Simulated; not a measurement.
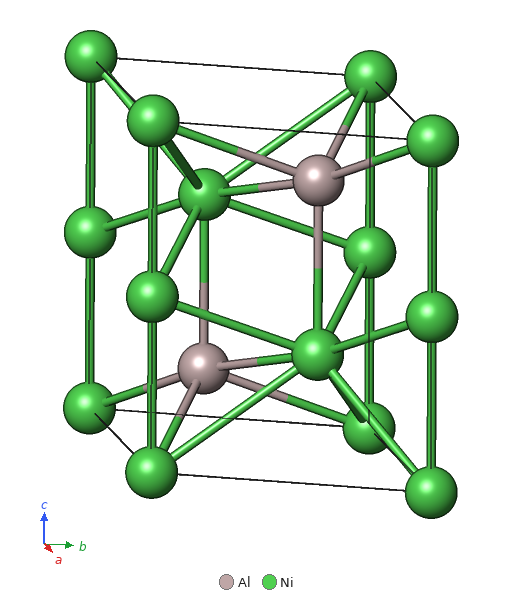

Ball-and-stick drawing of the structure, looking slightly off an axis. Atoms at the boundary of the conventional unit cell (the box) are drawn once for each face, edge or corner they touch.

### Read off the composition.

AlNi2. The cell holds 2 Al, 4 Ni, counting shared atoms by their share.

### State the lattice type.

Primitive triclinic.

### What space-group symmetry does the structure have?

P-1 (No. 2).

Origin of the cell: a structure listed in the Materials Project. Later steps of the study changed the cell or its atoms. The atoms were relaxed in a fixed cell with the program, DFT PBEsol, scalar-relativistic, plane waves, PAW.

Run time: the PBEsol relaxation behind this (6 atoms in its input) needed 4.7 min of wall time on one thread of Arm Neoverse V2, with a peak memory of 1.3 GiB. The host was shared, and the program was a development build.
